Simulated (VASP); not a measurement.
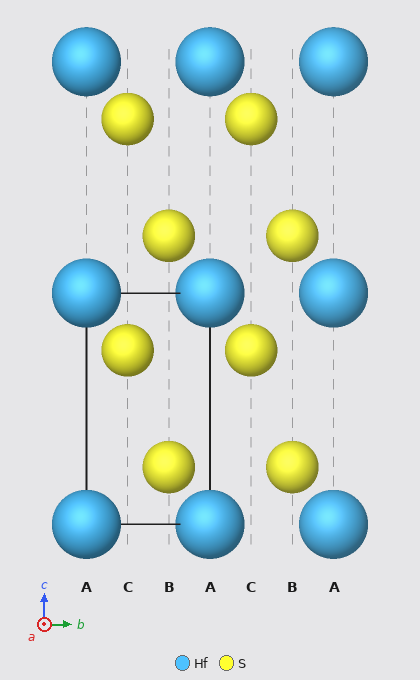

Projection along an edge of the hexagonal mesh, stacking direction c upwards. The dashed lines mark the three columns A (0, 0), B (1/3, 2/3) and C (2/3, 1/3). The sequence starts with the first layer at or above the cell's origin.

System HfS₂ (space group P-3m1, No. 164); source of the atomic positions: the end point of a relaxation with VASP Kohn-Sham DFT of a periodic cell, PBE with D4, VASP PAW PBE potentials, recommended in VASP 6.6.1.

### Give the sequence of layers in one repeat, with element and column.

Hf(A) – S(B) – S(C) (three layers in 5.86 Å).

### How are the S layers alone stacked?

S layers alone: BC, the hexagonal close-packed type.

### Which positions between or in the S layers do the other atoms fill?

Hf: one octahedral site, counted in one hexagonal cell. One of the two gaps between S layers is empty, 2.96 Å wide.

### What short polytype symbol fits?

Polytype symbol 1T, the symbol of a layered MX2 polytype (number of slabs in the repeat and lattice).

Time and hardware: the PBE+D4 cell relaxation behind this (3 atoms in its input) took 2 min of wall time on one MPI rank of Intel Xeon 6975P-C (Granite Rapids). Launch command: `mpirun -np 1 vasp_std > vasp.out`. The host was shared with other jobs.
